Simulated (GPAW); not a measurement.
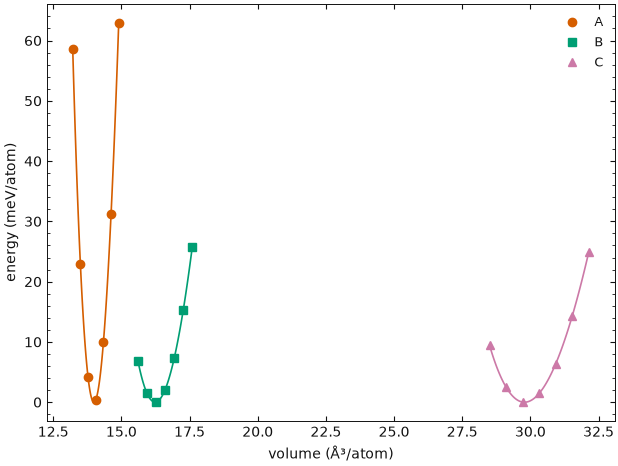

Plotted: energy against volume, with one curve for each element, for Al, Ir and Pb (all in space group Fm-3m (No. 225)). The labels are replaced by letters.

Method: PAW DFT in plane waves, on a grid or in atomic orbitals, no spin polarisation; energies at scaled volumes of the given cell, shape and fractions fixed, counted from the fit's minimum, third-order Birch-Murnaghan fit (GPAW 26.7.0). Level: PBEsol.

occupations Fermi–Dirac; smearing width 0.05 eV; potentials PAW data sets made by gpaw setup for the functional; wave cutoff 600 eV.

Q: Which letter stands for which compound?

A: A: Ir; B: Al; C: Pb.

Keep in mind: spin-orbit coupling left out, heavy elements (Pb).

Cost: 3 timed runs behind this (PBEsol equation of state) took 30 to 62 s of wall time each, on one thread of Arm Neoverse V1 or Arm Neoverse V2. The hosts were shared with other jobs, which can slow a run.
